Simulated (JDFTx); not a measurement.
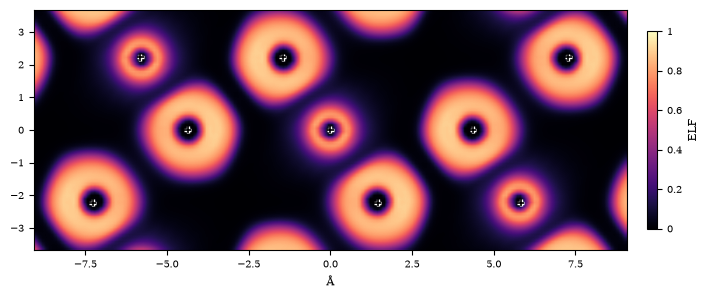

The electron localisation function on a plane through atoms (crosses mark nuclei in the plane).

Level of theory: Kohn-Sham DFT of a periodic cell, PBEsol, PseudoDojo-SR-PBEsol-0.4.1-standard (JDFTx 1.7.0 (patched build)).

Candidates:
A. CdCl₂, a = 3.85 Å, b = 3.85 Å, c = 17.46 Å, α = 90.00°, β = 90.00°, γ = 120.00°. Space group R-3m; not relaxed (largest force 0.3 eV/Å).
B. Li₂S, a = 5.69 Å, b = 5.69 Å, c = 5.69 Å, α = 90.00°, β = 90.00°, γ = 90.00°. Space group Fm-3m.
C. PtS₂, a = 3.54 Å, b = 3.54 Å, c = 5.04 Å, α = 90.00°, β = 90.00°, γ = 120.00°. Space group P-3m1; not relaxed (largest force 0.9 eV/Å); computed pressure about 6 GPa in this cell.

**Which system is this?**

Candidate A: CdCl₂ on the (110) plane of the conventional cell, which holds Cd and Cl. Cd–Cl (2.66 Å): the ELF peaks at about 0.85 in the valence shell of Cl, 0.7 Å from its nucleus, and drops to about 0.15 between the two atoms: no localised pair shows between them.

Wall times with 3 atoms in the input: PBEsol equation of state (2 runs), 82 s to 2.7 min each; PBEsol single point, 11 min. They ran on one thread of various AMD EPYC, Arm Neoverse and Intel Xeon processors. This isn't a like-for-like benchmark. The hosts were shared with other jobs.
